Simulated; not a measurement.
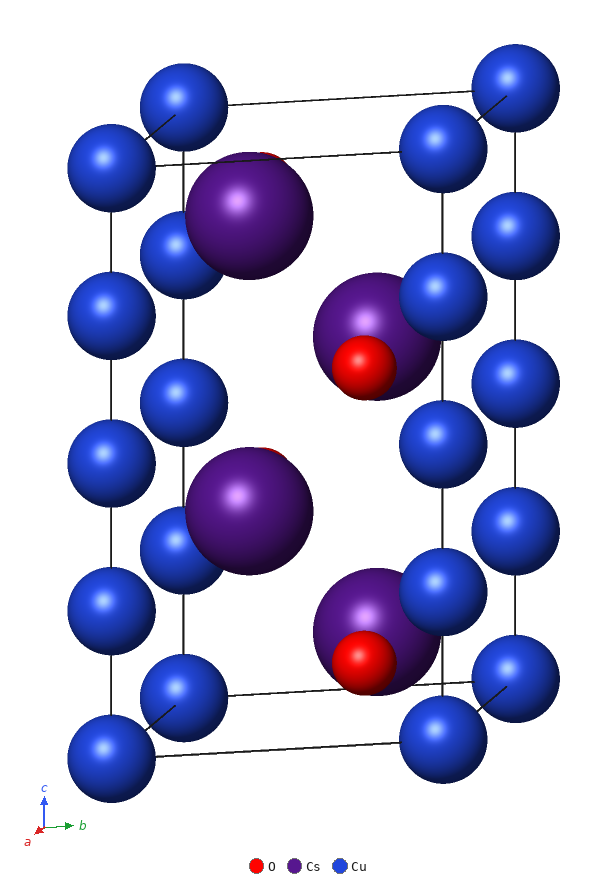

A spheres-only rendering, viewed slightly off an axis. The parallelepiped is the cell (the run's own, in a reduced setting).

```yaml
crystal:
  lattice:
    - [0.00000, 0.00000, -5.87335]
    - [0.00000, -5.09675, 2.93668]
    - [-10.12778, 0.00000, 0.00000]
  atoms:
    - { symbol: O, position: [0.13210, 0.26580, 0.37500] }
    - { symbol: O, position: [0.13210, 0.26580, 0.87500] }
    - { symbol: O, position: [0.86630, 0.73420, 0.12500] }
    - { symbol: O, position: [0.86630, 0.73420, 0.62500] }
    - { symbol: Cs, position: [0.67250, 0.34500, 0.37500] }
    - { symbol: Cs, position: [0.67250, 0.34500, 0.87500] }
    - { symbol: Cs, position: [0.32750, 0.65500, 0.12500] }
    - { symbol: Cs, position: [0.32750, 0.65500, 0.62500] }
    - { symbol: Cu, position: [0.99380, 0.00000, 0.00000] }
    - { symbol: Cu, position: [0.99380, 0.00000, 0.50000] }
    - { symbol: Cu, position: [0.99380, 0.00000, 0.25000] }
    - { symbol: Cu, position: [0.99380, 0.00000, 0.75000] }
```

All computed values are from the program, DFT, PAW plane waves, PBE+U. Settings: a basis cut at 420 eV, k-points about 0.31 Å⁻¹ apart, Fermi-Dirac smearing of 0.1 eV, U_eff = 1.20 eV on Cu d, collinear spins.

### What are the atomic charges by Bader's partition?

Cs +0.78 e; Cu +0.37 e; O -1.15 e.

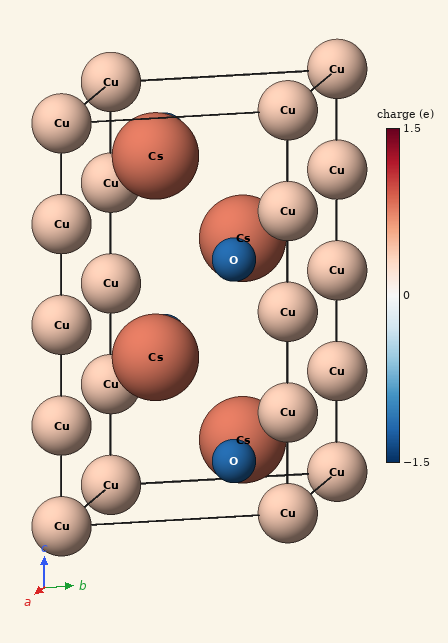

The atoms coloured by those charges.

The picture shows a structure as deposited in the Crystallography Open Database, scaled to 98.7 % of the listed volume; the geometry isn't optimised. It went into a calculation with the program.

Timing: the run behind this (12 atoms in its input) took 2.4 min of wall time on 2 threads (processor not recorded). The program was a development build.
